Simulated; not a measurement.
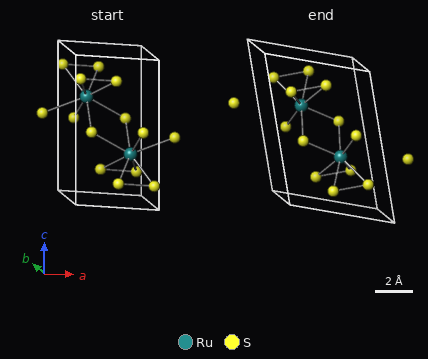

The structure of solid RuS$_{3}$ (a generated structure, set up in P2_1/m) before (left) and after (right) a relaxation, at one scale.

A ball-and-stick model of the cell of the calculation, seen slightly off an axis.

Case: Hf → Ru on all its sites, cell and atoms relaxed.

All numbers below come from DFT PBEsol, scalar-relativistic, plane waves, PAW.

The input:
```yaml
crystal:
  lattice:
    - [4.8252616868, 0.0, -0.0012683996]
    - [0.0, 3.4457385922, 0.0]
    - [-1.1352785321, 0.0, 8.443273243]
  atoms:
    - { symbol: Ru, position: [0.2888805124, 0.75, 0.6605350605] }
    - { symbol: Ru, position: [0.7111194876, 0.25, 0.3394649395] }
    - { symbol: S, position: [0.8893294869, 0.75, 0.1797136427] }
    - { symbol: S, position: [0.1106705131, 0.25, 0.8202863573] }
    - { symbol: S, position: [0.2427800093, 0.25, 0.4688048582] }
    - { symbol: S, position: [0.7572199907, 0.75, 0.5311951418] }
    - { symbol: S, position: [0.5419333895, 0.25, 0.8192743472] }
    - { symbol: S, position: [0.4580666105, 0.75, 0.1807256528] }
basis:
  ecutwfc: 420
kpoints:
  mp_grid: { grid: [8, 10, 4] }
hamiltonian:
  xc: pbesol
scf:
  occupations: { method: gaussian, width: 0.1 }
output:
  forces: true
  stress: true
  eigenvalues: true
relax:
  adjacent_minimum: "off"
  f_tol: 0.01
  max_steps: 60
  cell: { stress_tol: 0.1 }
```

Launched with:
```bash
dft run input.yaml --threads 2 --pin off --max-ram 5120MiB --backend cpu --events-out ev --progress --plain --runs-dir out
```

**Describe what moved and what it gained.**

The run was cut off at its time limit before the relaxation converged, so the last structure is only a point on the way. Over 20 accepted moves (24 points after the start) the energy falls by 77.5 meV per atom. Largest force component: 0.11 eV/Å at the start, 0.075 eV/Å at the end. Pressure: −0.23 GPa at the start and −0.34 GPa at the end. The line search rejected the trial steps at points 5, 9, 12 of the run, counted from 0. At 1 point the geometry stayed and the basis and grid were re-selected for the new cell (energy shift of 5.4 meV per atom at most each time). The largest moves relative to the cell, 1.15 Å, are those of S3 and S4. S3 goes along [−2 0 1]. Largest moves by element: S 1.15 Å, Ru 0.74 Å. The drawn cell changes as follows: a 4.825 → 6.204 Å (+28.6 %), b 3.446 → 3.381 Å (−1.9 %), c 8.519 → 8.827 Å (+3.6 %), β 97.7° → 113.1°; the volume changes by +21.3 %. Near-neighbour distances that change, for instance: S3–S8 2.743 → 4.358 Å, Ru1–S6 2.653 → 3.900 Å, Ru1–S6 (another image) 2.643 → 2.394 Å, S3–S8 (another image) 2.082 → 2.024 Å. Near contacts open, among them: Ru1–S6 (2.65 → 3.90 Å), Ru2–S5 (2.65 → 3.90 Å). Bond angles that change, for instance: Ru1–S5–Ru2 106.3° → 98.4°, Ru1–S7–Ru1 90.9° → 88.2°, Ru1–S4–S7 64.4° → 66.6°. The space group stays P2_1/m (No. 11). Cost: 18 min on 2 threads of Intel(R) Xeon(R) Processor @ 2.50GHz (Skylake/Cascade Lake) (shared host), peak memory 0.8 GiB.

Limits of the set-up: without a dispersion correction the spacing of layers or molecules that only dispersion holds together is unreliable.
